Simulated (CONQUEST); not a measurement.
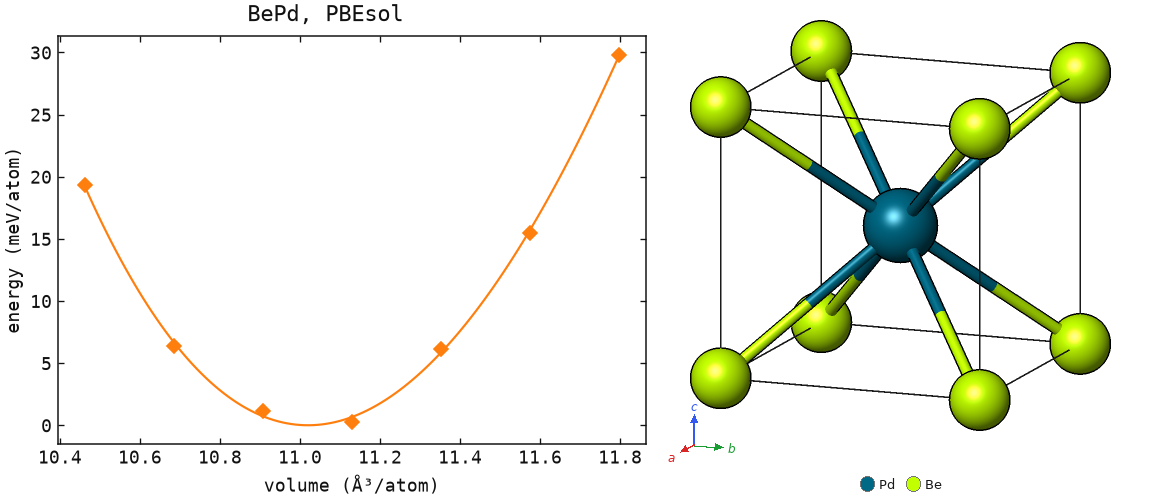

The figure shows the energy against volume for BePd, space group Pm-3m (No. 221). The conventional cell is drawn beside the plot.

Structure:
```yaml
crystal:
  lattice:
    - [2.81300, 0.00000, 0.00000]
    - [0.00000, 2.81300, 0.00000]
    - [0.00000, 0.00000, 2.81300]
  atoms:
    - { symbol: Pd, position: [0.50000, 0.50000, 0.50000] }
    - { symbol: Be, position: [0.00000, 0.00000, 0.00000] }
```

Computed with CONQUEST 1.3: DFT in numerical atomic orbitals with pseudopotentials, no spin polarisation; energies at scaled volumes of the given cell, shape and fractions fixed, counted from the fit's minimum, third-order Birch-Murnaghan fit. Level: PBEsol.

- k mesh: 9×9×9
- occupations: Fermi–Dirac
- smearing width: 0.05 eV
- potentials: PseudoDojo NC PBEsol
- program settings: basis DZP, grid points 32,32,32

This calculation gives: equilibrium volume 11.02 Å³/atom and bulk modulus 198 GPa.

Now Be is replaced by Hf on all its sites, which gives HfPd in the same structure. The second calculation uses k mesh 8×8×8. Predict the effect.

The equilibrium volume rises from 11.02 to 17.87 Å³/atom (+62 %) and the bulk modulus falls from 198 to 167 GPa (−16 %).

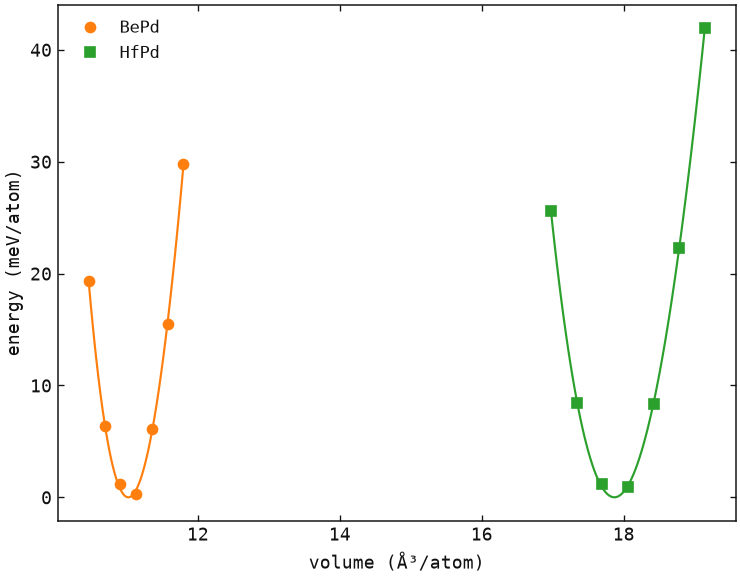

The two results together.

V0 and the bulk modulus come from third-order Birch–Murnaghan fits.

Run times: of two timed runs behind this (PBEsol equation of state), the shorter took 5.1 min of wall time and the longer 7.8 min, on one thread of AMD EPYC 9R45 (Zen 5) or Intel Xeon 6975P-C (Granite Rapids). The hosts were shared with other jobs, which can slow a run.
